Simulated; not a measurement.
The calculation's input:

```
crystal:
  lattice:
    - [2.8989785302, 0.0, 0.0]
    - [-1.4494892651, 2.5105890522, 0.0]
    - [0.0, 0.0, 14.2020363485]
  atoms:
    - { symbol: Al, position: [0.0, 0.0, 0.0] }
    - { symbol: Al, position: [0.3333333333, 0.6666666667, 0.1666666667] }
    - { symbol: Al, position: [0.6666666667, 0.3333333333, 0.3333333333] }
    - { symbol: Au, position: [1.0, 0.0, 0.5] }
    - { symbol: Au, position: [0.3333333333, 0.6666666667, 0.6666666667] }
    - { symbol: Au, position: [0.6666666667, 0.3333333333, 0.8333333333] }
basis:
  ecutwfc: 420
kpoints:
  mp_grid: { grid: [12, 12, 4] }
hamiltonian:
  xc: pbe
scf:
  occupations: { method: gaussian, width: 0.1 }
output:
  forces: true
  stress: true
  eigenvalues: true
  populations: true
  write_density: true
  write_potential: true
  elf: true
  volumetric_format: npy
relax:
  adjacent_minimum: "off"
  f_tol: 0.01
  max_steps: 45
  cell: { stress_tol: 0.05 }
```

Command:

```sh
dft run input.yaml --threads 2 --pin off --max-ram 5120MiB --backend cpu --events-out ev --progress --plain --runs-dir out
```

Below, planes, directions and counts refer to the conventional cell (a = 3.02 Å, b = 3.02 Å, c = 13.12 Å, α = 90.00°, β = 90.00°, γ = 120.00°).

The fields are those of the relaxed geometry.

Space group P-3m1.

Computed with an electronic-structure code, DFT PBE, scalar-relativistic, plane waves, PAW.

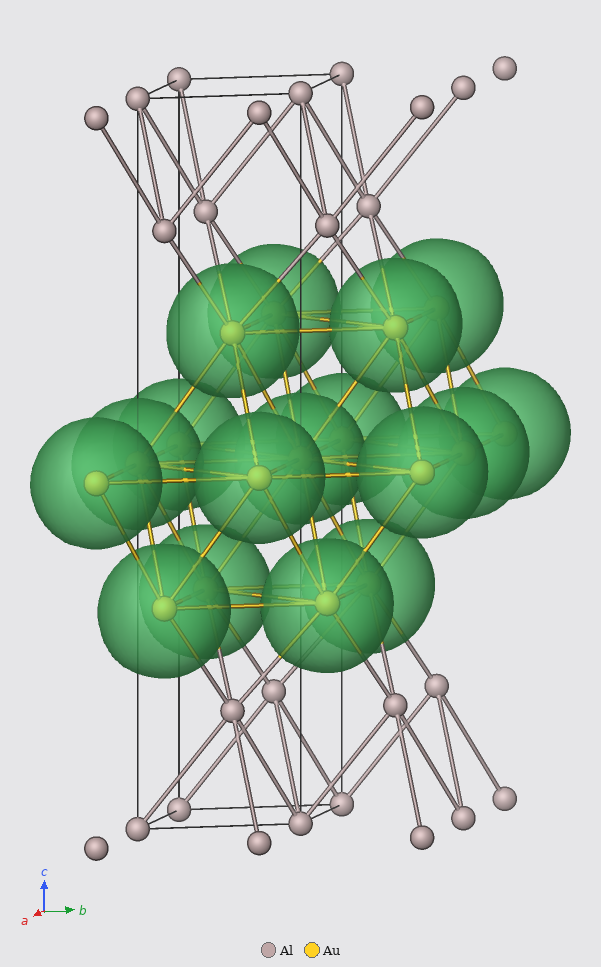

AlAu. Isosurface of the valence electron density at 0.4 e/Å³ (green), seen slightly off an axis. Sticks mark near contacts.

In a PAW calculation such maps are meaningful between the atoms, not at the nuclei.

### Which contacts does the surface bridge?

At this value the density breaks into separate islands; it holds about 75 % of the electrons treated as valence (semicore included). It bridges none of the near contacts. It is pinched off along the shortest Al–Au (2.64 Å), Al–Al (2.79 Å), Au–Au (2.97 Å) and Au–Au (3.02 Å) contacts. On the grid the lowest density along these lines, outside the cores, is 0.25 e/Å³ (Al–Au, 2.64 Å), 0.22 e/Å³ (Al–Al, 2.79 Å), 0.25 e/Å³ (Au–Au, 2.97 Å) and 0.24 e/Å³ (Au–Au, 3.02 Å).

Timing: the PBE cell relaxation behind this (6 atoms in its input) took 1.8 min (wall time) on 2 threads of Intel Xeon at 2.7 GHz, with a peak memory of 0.57 GiB. The host was shared, and the program was a development build.
